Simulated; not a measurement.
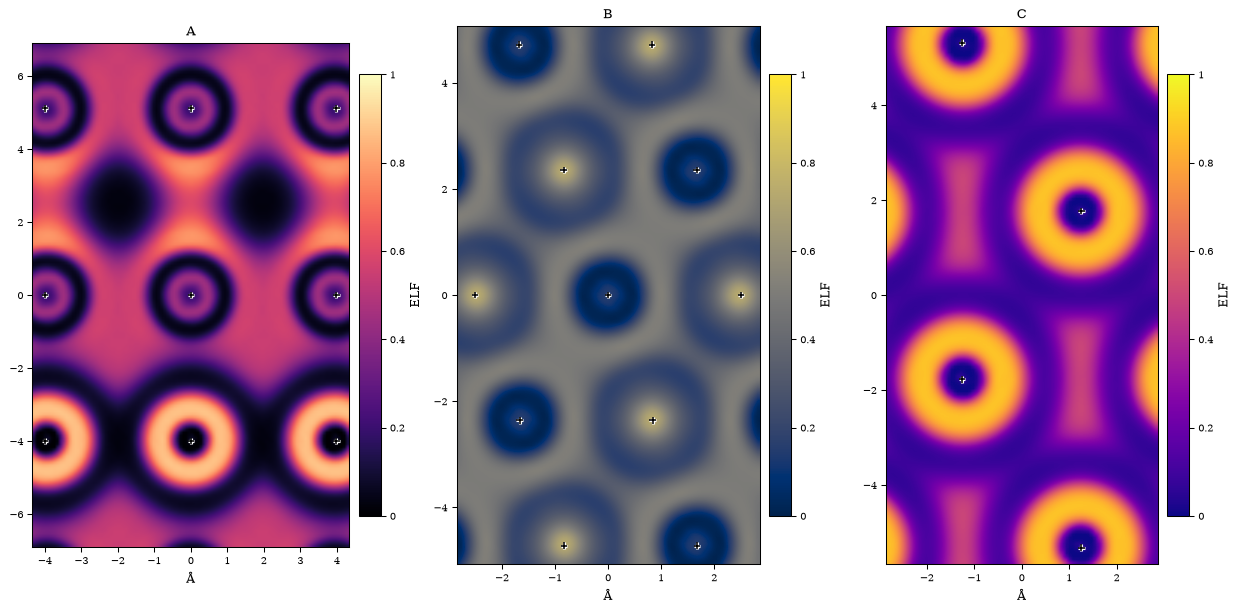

The electron localisation function of 3 systems, each on a plane through atoms (crosses mark nuclei in the plane).

All numbers below come from DFT PBE, scalar-relativistic, plane waves, PAW.

System 1: BaMg₂, the (100) plane of the conventional cell. Space group I4/mmm; a cell that goes back to a database of computed crystals (as listed there, or changed since), not necessarily the ambient phase.

```
Mg Ba
1.0
     3.98936    0.00000    0.00000
     0.00000    3.98936    0.00000
     0.00000    0.00000   13.10795
Mg Ba
4 2
Direct
  0.50000 0.50000 0.30479
  0.00000 0.00000 0.80479
  0.00000 0.00000 0.19521
  0.50000 0.50000 0.69521
  0.50000 0.50000 0.00000
  0.00000 0.00000 0.50000
```

System 2: AlNi, the (010) plane of the calculation cell. Space group Pm-3m; a cell that goes back to a database of computed crystals (as listed there, or changed since), not necessarily the ambient phase; the program warned that a starting moment wasn't kept; spin-polarised, but the moments vanished.

System 3: Ba, the (011) plane of the calculation cell. Space group I4/mmm; a cell that goes back to a database of computed crystals (as listed there, or changed since), not necessarily the ambient phase.

Which map belongs to which system?

Answer. Panel A is system 1, BaMg₂: the plane holds Mg and Ba. Ba–Ba (3.99 Å): the ELF is about 0 at the midpoint (no localised pair shows between them). Panel B is system 2, AlNi: the plane holds Al and Ni. Al–Ni (2.51 Å): the ELF is about 0.40 at the midpoint. Panel C is system 3, Ba: the plane holds Ba. Ba–Ba (4.35 Å): the ELF is about 0.10 at the midpoint (no shared electron pair shows on this line).

Timing: 3 timed runs behind this (PBE cell relaxation; inputs of 3 to 8 atoms) took 38 s to 2.2 min of wall time each, on one thread of Arm Neoverse V2. Launch command: `dft run input.yaml --threads 1 --pin off --max-ram 2560MiB --backend cpu --events-out ev --progress --plain --runs-dir out`. The hosts were shared with other jobs. The program was a development build.
